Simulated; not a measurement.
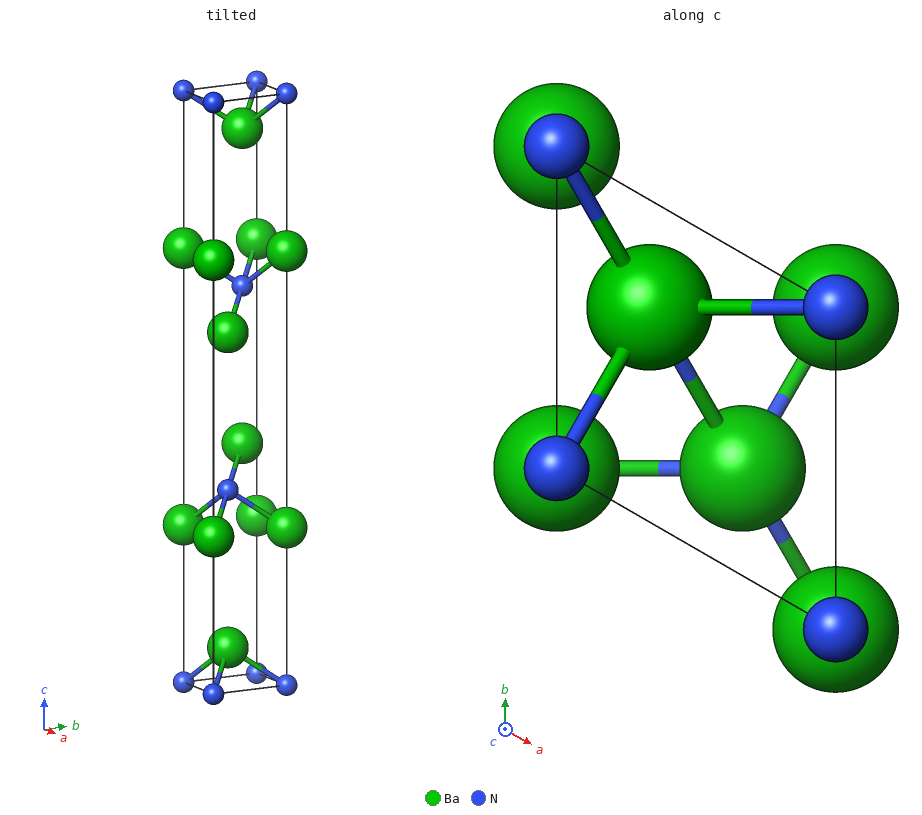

We look at a ball-and-stick model of the crystal slightly off an axis and along the c axis. The outline marks the conventional unit cell. Cell: a = 3.96 Å, b = 3.96 Å, c = 22.27 Å, α = 90.00°, β = 90.00°, γ = 120.00°.

The model was built from a structure as deposited in the Crystallography Open Database. Earlier steps of the study may have refined or changed the cell and positions. It was run through an electronic-structure code as a DFT input.

What is this?

The compound is Ba₂N. Its lattice is rhombohedral (trigonal R), its space group R-3m (No. 166). Cell content 6 Ba, 3 N; Z = 3. Ba bonds to three N in a trigonal pyramidal arrangement at about 2.7 Å. The coordination shell of N holds six Ba in an octahedral arrangement at about 2.7 Å. The contacts within bonding distance build Ba2N layers parallel to (001).

Method used: DFT PBE+D3(BJ), scalar-relativistic, plane waves, PAW. It ran with plane waves up to 420 eV, k-points about 0.15 Å⁻¹ apart, Gaussian smearing of 0.1 eV, no spin polarisation.

Is it conducting or gapped at this level?

No gap: in this calculation bands cross the Fermi level.

Predict the Bader charges.

Ba +0.86 e; N -1.73 e.

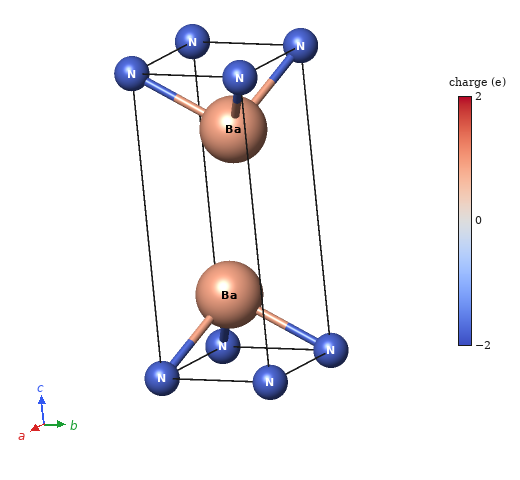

The atoms coloured by those charges. The run's cell of 3 atoms is drawn in a reduced setting, so axes and origin can differ from the first picture.

Is the structure relaxed at this level of theory?

Yes. All forces vanish to within 0.01 eV/Å. The pressure is 0.0 GPa, close to zero.

Time and hardware: the PBE+D3(BJ) single point behind this (3 atoms in its input) took 70 s of wall time on one thread (processor not recorded). The program was a development build.
